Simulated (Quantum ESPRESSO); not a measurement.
# EuSe (Pm-3m) in Quantum ESPRESSO: equation of state

How stiff is EuSe in PBE, and what volume does it want? The cell is scaled to several volumes.

Program: Quantum ESPRESSO 7.5. These are calculated values, not measurements. Logs are shortened: lines on timing, memory, paths and dates and some standing lists are left out, and cuts for length are marked.

### 1 The crystal as given

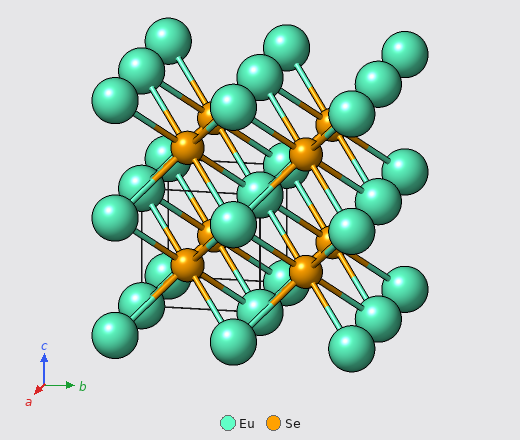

The structure, seen slightly off an axis (europium green, selenium orange).

The cell comes from a database or a generator and needn't be the stable form of this composition.

### 2 Single point, PBE, collinear spin, ferromagnetic start, 25.30 Å³/atom

The input, pw.in:

```
&CONTROL
  calculation = 'scf'
  prefix = 'pwscf'
  outdir = './tmp'
  pseudo_dir = './pseudo'
  tprnfor = .true.
  tstress = .true.
  disk_io = 'nowf'
/
&SYSTEM
  ibrav = 0
  nat = 2
  ntyp = 2
  ecutwfc = 55
  ecutrho = 440
  nbnd = 21
  occupations = 'smearing'
  smearing = 'fd'
  degauss = 0.00367493
  nspin = 2
  starting_magnetization(1) = 0.4118
  starting_magnetization(2) = 0
/
&ELECTRONS
  conv_thr = 4d-10
  electron_maxstep = 120
  mixing_beta = 0.3
/
ATOMIC_SPECIES
Eu   151.9640 Eu.paw.z_17.atompaw.wentzcovitch.v1.2.upf
Se    78.9710 Se_pbe_v1.uspp.F.UPF
CELL_PARAMETERS angstrom
   3.6989386974    0.0000000000    0.0000000000
   0.0000000000    3.6989386974    0.0000000000
   0.0000000000    0.0000000000    3.6989386974
ATOMIC_POSITIONS crystal
Eu     0.0000000000    0.0000000000    0.0000000000
Se     0.5000000000    0.5000000000    0.5000000000
K_POINTS automatic
7 7 7 0 0 0
```

Potentials or basis: SSSP 1.3 efficiency PBE.

On the command line:

```bash
> OMP_NUM_THREADS=1 pw.x -in pw.in > pw.out
```

pw.out:

```text
This program is part of the open-source Quantum ESPRESSO suite
     for quantum simulation of materials; please cite
         "P. Giannozzi et al., J. Phys.:Condens. Matter 21 395502 (2009);
         "P. Giannozzi et al., J. Phys.:Condens. Matter 29 465901 (2017);
         "P. Giannozzi et al., J. Chem. Phys. 152 154105 (2020);
     in publications or presentations arising from this work. More details at

     file Eu.paw.z_17.atompaw.wentzcovitch.v1.2.upf: wavefunction(s)  6S 0P 5D 0D 4F 0F renormalized
     Message from routine setup:
     using ibrav=0 with symmetry is DISCOURAGED, use correct ibrav instead

     G-vector sticks info
     --------------------
     sticks:   dense  smooth     PW     G-vecs:    dense   smooth      PW
     Sum        1709     861    249                52971    18853    2969

     Using Slab Decomposition

     bravais-lattice index     =            0
     lattice parameter (alat)  =       6.9900  a.u.
     unit-cell volume          =     341.5293 (a.u.)^3
     number of atoms/cell      =            2
     number of atomic types    =            2
     number of electrons       =        23.00
     number of Kohn-Sham states=           21
     kinetic-energy cutoff     =      55.0000  Ry
     charge density cutoff     =     440.0000  Ry
     scf convergence threshold =      4.0E-10
     mixing beta               =       0.3000
     number of iterations used =            8  plain     mixing
     Exchange-correlation= SLA  PW   PBE  PBE
                           (   1   4   3   4   0   0   0)

     celldm(1)=   6.989981  celldm(2)=   0.000000  celldm(3)=   0.000000
     celldm(4)=   0.000000  celldm(5)=   0.000000  celldm(6)=   0.000000

     crystal axes: (cart. coord. in units of alat)
               a(1) = (   1.000000   0.000000   0.000000 )
               a(2) = (   0.000000   1.000000   0.000000 )
               a(3) = (   0.000000   0.000000   1.000000 )

     reciprocal axes: (cart. coord. in units 2 pi/alat)
               b(1) = (  1.000000  0.000000  0.000000 )
               b(2) = (  0.000000  1.000000  0.000000 )
               b(3) = (  0.000000  0.000000  1.000000 )

     PseudoPot. # 1 for Eu read from file:
     Eu.paw.z_17.atompaw.wentzcovitch.v1.2.upf
     Pseudo is Projector augmented-wave + core cor, Zval = 17.0
     Generated using ATOMPAW code
     Shape of augmentation charge: BESSEL
     Using radial grid of 1109 points,  8 beta functions with:
                l(1) =   0
                l(2) =   0
                l(3) =   1
                l(4) =   1
                l(5) =   2
                l(6) =   2
                l(7) =   3
                l(8) =   3
     Q(r) pseudized with 0 coefficients

     PseudoPot. # 2 for Se read from file:
     Se_pbe_v1.uspp.F.UPF
     Pseudo is Ultrasoft + core correction, Zval =  6.0
     Generated by new atomic code, or converted to UPF format
     Using radial grid of  877 points,  6 beta functions with:
                l(1) =   0
                l(2) =   0
                l(3) =   1
                l(4) =   1
                l(5) =   2
                l(6) =   2
     Q(r) pseudized with  8 coefficients,  rinner =    1.300   1.300   1.300
                                                       1.300   1.300

     atomic species   valence    mass     pseudopotential
     Eu               17.00   151.96400     Eu( 1.00)
     Se                6.00    78.97100     Se( 1.00)

     Starting magnetic structure
     atomic species   magnetization
     Eu              0.412
     Se              0.000

     48 Sym. Ops., with inversion, found

   Cartesian axes

     site n.     atom                  positions (alat units)
         1        Eu     tau(   1) = (   0.0000000   0.0000000   0.0000000  )
         2        Se     tau(   2) = (   0.5000000   0.5000000   0.5000000  )

     number of k points=    20  Fermi-Dirac smearing, width (Ry)=  0.0037
                       cart. coord. in units 2pi/alat
        k(    1) = (   0.0000000   0.0000000   0.0000000), wk =   0.0029155
[... 47 lines left out ...]

     total energy              =    -686.39853890 Ry
     estimated scf accuracy    <          3.3E-09 Ry

     total magnetization       =     7.00 Bohr mag/cell
     absolute magnetization    =     7.16 Bohr mag/cell

     iteration # 20     ecut=    55.00 Ry     beta= 0.30
     Davidson diagonalization with overlap
     ethr =  1.08E-11,  avg # of iterations =  1.7

     Magnetic moment per site  (integrated on atomic sphere of radius R)
     atom   1 (R=0.357)  charge= 14.9857  magn=  6.8273
     atom   2 (R=0.357)  charge=  5.4705  magn= -0.0750

     End of self-consistent calculation

 ------ SPIN UP ------------

          k = 0.0000 0.0000 0.0000 (  2373 PWs)   bands (ev):

   -30.0493  -8.6865  -8.6865  -8.6865  -2.0042   9.8796   9.8796   9.8796
    10.9677  10.9677  11.3375  11.3375  11.3375  11.4818  11.7640  11.7640
    11.7640  12.7683  15.8544  15.8544  15.8544

          k = 0.0000 0.0000 0.1429 (  2369 PWs)   bands (ev):

   -30.0450  -8.7843  -8.6779  -8.6779  -1.8488   8.6551   9.8149   9.8149
    11.0496  11.2293  11.3448  11.3448  11.3826  11.4732  11.6906  11.6906
    12.1666  13.9134  15.9419  15.9971  15.9971

          k = 0.0000 0.0000 0.2857 (  2344 PWs)   bands (ev):

   -30.0351  -8.9937  -8.6585  -8.6585  -1.4815   7.0843   9.6544   9.6544
    11.1585  11.2974  11.3569  11.3569  11.4547  11.5634  11.5634  11.5995
    13.5719  15.5397  16.1505  16.4117  16.4117
[... 91 lines left out ...]
          k = 0.2857 0.4286 0.4286 (  2356 PWs)   bands (ev):

   -29.9927  -9.0004  -8.9950  -8.8456  -0.8469   7.2357   7.2683   8.0002
    11.3351  11.3485  11.3629  11.4380  11.4453  11.4579  11.5428  13.3131
    14.5370  14.7439  16.9229  17.4635  18.3763

          k = 0.4286 0.4286 0.4286 (  2347 PWs)   bands (ev):

   -29.9853  -8.9769  -8.9713  -8.9713  -0.6685   6.9861   6.9861   7.1866
    11.3532  11.3580  11.3580  11.4439  11.4511  11.4511  11.5144  14.8726
    15.3137  15.3137  17.7244  17.7245  18.0540

 ------ SPIN DOWN ----------

          k = 0.0000 0.0000 0.0000 (  2373 PWs)   bands (ev):

   -26.9879  -6.3631  -6.3631  -6.3631  -2.0106  10.0786  10.0786  10.0786
    11.9229  11.9229  13.5798  15.9647  15.9647  15.9647  16.1491  16.3162
    16.3162  16.3162  16.9368  16.9368  16.9368

          k = 0.0000 0.0000 0.1429 (  2369 PWs)   bands (ev):

   -26.9824  -6.5014  -6.3515  -6.3515  -1.8299   8.9084   9.9890   9.9890
    12.0829  12.7183  14.5631  15.8858  15.9100  15.9100  16.1130  16.2530
    16.2530  16.3309  17.0591  17.1500  17.1500

          k = 0.0000 0.0000 0.2857 (  2344 PWs)   bands (ev):

   -26.9700  -6.7855  -6.3254  -6.3254  -1.4216   7.3577   9.7852   9.7852
    12.5231  14.2128  15.6094  15.8552  15.8552  16.0170  16.0541  16.2324
    16.2324  16.5462  17.3282  17.5342  17.5342
[... 91 lines left out ...]
          k = 0.2857 0.4286 0.4286 (  2356 PWs)   bands (ev):

   -26.9170  -6.7374  -6.7269  -6.5443  -0.9147   7.3991   7.4329   8.1488
    14.0753  15.2767  15.4248  16.0374  16.1325  16.1649  16.1884  16.1910
    16.2645  16.2712  17.8365  18.8294  19.4699

          k = 0.4286 0.4286 0.4286 (  2347 PWs)   bands (ev):

   -26.9079  -6.7024  -6.6932  -6.6932  -0.7495   7.1338   7.1338   7.3374
    15.3757  15.6713  15.6713  16.1447  16.2157  16.2215  16.2215  16.3521
    16.6192  16.6192  18.7961  18.7962  19.0347

     the Fermi energy is    11.7628 ev

!    total energy              =    -686.39853890 Ry
     estimated scf accuracy    <          3.5E-11 Ry
     smearing contrib. (-TS)   =      -0.00088824 Ry
     internal energy E=F+TS    =    -686.39765066 Ry

     The total energy is F=E-TS. E is the sum of the following terms:
     one-electron contribution =     -80.15134313 Ry
     hartree contribution      =      57.09027293 Ry
     xc contribution           =     -51.15648751 Ry
     ewald contribution        =    -155.32468611 Ry
     one-center paw contrib.   =    -456.85540683 Ry

     total magnetization       =     7.00 Bohr mag/cell
     absolute magnetization    =     7.16 Bohr mag/cell

     convergence has been achieved in  20 iterations

     Forces acting on atoms (cartesian axes, Ry/au):

     atom    1 type  1   force =     0.00000000    0.00000000    0.00000000
     atom    2 type  2   force =     0.00000000    0.00000000    0.00000000

     Total force =     0.000000     Total SCF correction =     0.000000

     Computing stress (Cartesian axis) and pressure

          total   stress  (Ry/bohr**3)                   (kbar)     P=        8.48
   0.00005762   0.00000000   0.00000000            8.48        0.00        0.00
   0.00000000   0.00005762   0.00000000            0.00        8.48        0.00
   0.00000000   0.00000000   0.00005762            0.00        0.00        8.48

=------------------------------------------------------------------------------=
   JOB DONE.
=------------------------------------------------------------------------------=
```

Wall time 1.8 min (1 thread of Arm Neoverse V2, shared host); peak memory 0.58 GiB.

What came out:

```yaml
Free_energy: -9338.9279 eV
Pressure: 0.8 GPa
Band_gap_on_the_k_mesh: none (metal or under the smearing width)
Net_moment: 7.00 μB per cell
Absolute_moment: 7.16 μB per cell
Site_moments: Eu +6.83; Se -0.08 μB
Valence_electrons_inside_the_program's_atomic_spheres: Eu 14.99; Se 5.47
```

Caveat: spin-orbit coupling is left out, which moves the levels of the heavy elements; without U or exact exchange the open f shell lies at the Fermi level, which spoils levels, moments and volumes.

### 3 Single point, PBE, collinear spin, ferromagnetic start, 25.84 Å³/atom

Changes to pw.in since step 2:

```diff
@@ -32,5 +32,5 @@
 CELL_PARAMETERS angstrom
-   3.6989386974    0.0000000000    0.0000000000
-   0.0000000000    3.6989386974    0.0000000000
-   0.0000000000    0.0000000000    3.6989386974
+   3.7249884197    0.0000000000    0.0000000000
+   0.0000000000    3.7249884197    0.0000000000
+   0.0000000000    0.0000000000    3.7249884197
 ATOMIC_POSITIONS crystal
```

Potentials or basis: SSSP 1.3 efficiency PBE.

On the command line:

```bash
> OMP_NUM_THREADS=1 pw.x -in pw.in > pw.out
```

Run time: 2 min. Hardware: 1 thread of Arm Neoverse V2, shared host; peak memory 0.59 GiB.

Results (log left out):

```
Free energy                                           : -9338.9299 eV
Pressure                                              : -0.2 GPa
Band gap on the k mesh                                : none (metal or under the smearing width)
Net moment                                            : 7.00 μB per cell
Absolute moment                                       : 7.16 μB per cell
Site moments                                          : Eu +6.84; Se -0.08 μB
Valence electrons inside the program's atomic spheres : Eu 15.00; Se 5.50
```

Caveat: spin-orbit coupling is left out, which moves the levels of the heavy elements; without U or exact exchange the open f shell lies at the Fermi level, which spoils levels, moments and volumes.

### 4 Single point, PBE, collinear spin, ferromagnetic start, 26.38 Å³/atom

Changes to pw.in since step 3:

```diff
@@ -32,5 +32,5 @@
 CELL_PARAMETERS angstrom
-   3.7249884197    0.0000000000    0.0000000000
-   0.0000000000    3.7249884197    0.0000000000
-   0.0000000000    0.0000000000    3.7249884197
+   3.7506788069    0.0000000000    0.0000000000
+   0.0000000000    3.7506788069    0.0000000000
+   0.0000000000    0.0000000000    3.7506788069
 ATOMIC_POSITIONS crystal
```

On the command line:

```bash
> OMP_NUM_THREADS=1 pw.x -in pw.in > pw.out
```

It took 2.4 min on 1 thread of Arm Neoverse V2, shared host; peak memory 0.6 GiB.

Results (log left out):

```yaml
Free_energy: -9338.9250 eV
Pressure: -1.3 GPa
Band_gap_on_the_k_mesh: none (metal or under the smearing width)
Net_moment: 7.00 μB per cell
Absolute_moment: 7.16 μB per cell
Site_moments: Eu +6.84; Se -0.08 μB
Valence_electrons_inside_the_program's_atomic_spheres: Eu 15.02; Se 5.52
```

Caveat: spin-orbit coupling is left out, which moves the levels of the heavy elements; without U or exact exchange the open f shell lies at the Fermi level, which spoils levels, moments and volumes.

### 5 Single point, PBE, collinear spin, ferromagnetic start, 26.92 Å³/atom

Changes to pw.in since step 4:

```diff
@@ -32,5 +32,5 @@
 CELL_PARAMETERS angstrom
-   3.7506788069    0.0000000000    0.0000000000
-   0.0000000000    3.7506788069    0.0000000000
-   0.0000000000    0.0000000000    3.7506788069
+   3.7760220000    0.0000000000    0.0000000000
+   0.0000000000    3.7760220000    0.0000000000
+   0.0000000000    0.0000000000    3.7760220000
 ATOMIC_POSITIONS crystal
```

On the command line:

```bash
> OMP_NUM_THREADS=1 pw.x -in pw.in > pw.out
```

Run time: 2.5 min. Hardware: 1 thread of Arm Neoverse V2, shared host; peak memory 0.61 GiB.

Results (log left out):

```
Free energy                                           : -9338.9141 eV
Pressure                                              : -2.1 GPa
Band gap on the k mesh                                : none (metal or under the smearing width)
Net moment                                            : 7.00 μB per cell
Absolute moment                                       : 7.16 μB per cell
Site moments                                          : Eu +6.85; Se -0.08 μB
Valence electrons inside the program's atomic spheres : Eu 15.03; Se 5.55
```

Caveat: spin-orbit coupling is left out, which moves the levels of the heavy elements; without U or exact exchange the open f shell lies at the Fermi level, which spoils levels, moments and volumes.

### 6 Single point, PBE, collinear spin, ferromagnetic start, 27.46 Å³/atom

Changes to pw.in since step 5:

```diff
@@ -32,5 +32,5 @@
 CELL_PARAMETERS angstrom
-   3.7760220000    0.0000000000    0.0000000000
-   0.0000000000    3.7760220000    0.0000000000
-   0.0000000000    0.0000000000    3.7760220000
+   3.8010294970    0.0000000000    0.0000000000
+   0.0000000000    3.8010294970    0.0000000000
+   0.0000000000    0.0000000000    3.8010294970
 ATOMIC_POSITIONS crystal
```

Potentials or basis: SSSP 1.3 efficiency PBE.

On the command line:

```bash
> OMP_NUM_THREADS=1 pw.x -in pw.in > pw.out
```

Run time: 2.5 min. Hardware: 1 thread of Arm Neoverse V2, shared host; peak memory 0.62 GiB.

The run converged. Its results:

| Quantity | Value |
| --- | --- |
| Free energy | -9338.8977 eV |
| Pressure | -2.8 GPa |
| Band gap on the k mesh | none (metal or under the smearing width) |
| Net moment | 7.00 μB per cell |
| Absolute moment | 7.16 μB per cell |
| Site moments | Eu +6.86; Se -0.08 μB |
| Valence electrons inside the program's atomic spheres | Eu 15.05; Se 5.57 |

Caveat: spin-orbit coupling is left out, which moves the levels of the heavy elements; without U or exact exchange the open f shell lies at the Fermi level, which spoils levels, moments and volumes.

### 7 Single point, PBE, collinear spin, ferromagnetic start, 28.00 Å³/atom

Changes to pw.in since step 6:

```diff
@@ -32,5 +32,5 @@
 CELL_PARAMETERS angstrom
-   3.8010294970    0.0000000000    0.0000000000
-   0.0000000000    3.8010294970    0.0000000000
-   0.0000000000    0.0000000000    3.8010294970
+   3.8257121983    0.0000000000    0.0000000000
+   0.0000000000    3.8257121983    0.0000000000
+   0.0000000000    0.0000000000    3.8257121983
 ATOMIC_POSITIONS crystal
```

On the command line:

```bash
> OMP_NUM_THREADS=1 pw.x -in pw.in > pw.out
```

Run time: 2.5 min. Hardware: 1 thread of Arm Neoverse V2, shared host; peak memory 0.63 GiB.

It converged, with:

```
Free energy                                           : -9338.8765 eV
Pressure                                              : -3.5 GPa
Band gap on the k mesh                                : none (metal or under the smearing width)
Net moment                                            : 7.00 μB per cell
Absolute moment                                       : 7.16 μB per cell
Site moments                                          : Eu +6.87; Se -0.08 μB
Valence electrons inside the program's atomic spheres : Eu 15.06; Se 5.60
```

Caveat: spin-orbit coupling is left out, which moves the levels of the heavy elements; without U or exact exchange the open f shell lies at the Fermi level, which spoils levels, moments and volumes.

### 8 Single point, PBE, collinear spin, ferromagnetic start, 28.54 Å³/atom

Changes to pw.in since step 7:

```diff
@@ -32,5 +32,5 @@
 CELL_PARAMETERS angstrom
-   3.8257121983    0.0000000000    0.0000000000
-   0.0000000000    3.8257121983    0.0000000000
-   0.0000000000    0.0000000000    3.8257121983
+   3.8500804489    0.0000000000    0.0000000000
+   0.0000000000    3.8500804489    0.0000000000
+   0.0000000000    0.0000000000    3.8500804489
 ATOMIC_POSITIONS crystal
```

On the command line:

```bash
> OMP_NUM_THREADS=1 pw.x -in pw.in > pw.out
```

It took 2.2 min on 1 thread of Arm Neoverse V2, shared host; peak memory 0.65 GiB.

Results (log left out):

```
Free energy                                           : -9338.8510 eV
Pressure                                              : -4.1 GPa
Band gap on the k mesh                                : none (metal or under the smearing width)
Net moment                                            : 7.00 μB per cell
Absolute moment                                       : 7.16 μB per cell
Site moments                                          : Eu +6.87; Se -0.08 μB
Valence electrons inside the program's atomic spheres : Eu 15.07; Se 5.62
```

Caveat: spin-orbit coupling is left out, which moves the levels of the heavy elements; without U or exact exchange the open f shell lies at the Fermi level, which spoils levels, moments and volumes.

### 9 Equation of state, PBE, collinear spin, ferromagnetic start

Potentials or basis: SSSP 1.3 efficiency PBE.

This step only gathers the single runs of the series.

Results:

| Item | Value |
| --- | --- |
| Equilibrium volume | 25.72 Å³/atom |
| Bulk modulus | 50 GPa |
| Pressure derivative of the bulk modulus | 4.6 |

Energy against volume, from the lowest point:
```
volume (Å³/atom)  energy (meV/atom)
          25.305               1.00
          25.843               0.00
          26.382               2.42
          26.920               7.90
          27.458              16.09
          27.997              26.69
          28.535              39.45
```

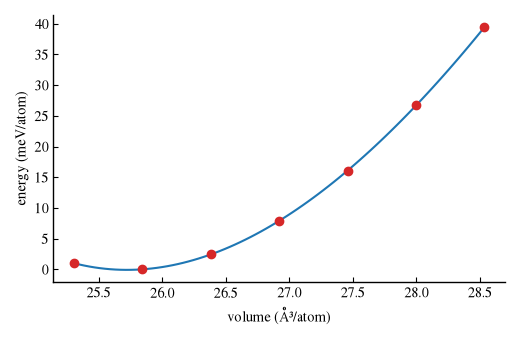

The points and the Birch-Murnaghan fit.

Caveat: spin-orbit coupling is left out, which moves the levels of the heavy elements; without U or exact exchange the open f shell lies at the Fermi level, which spoils levels, moments and volumes.
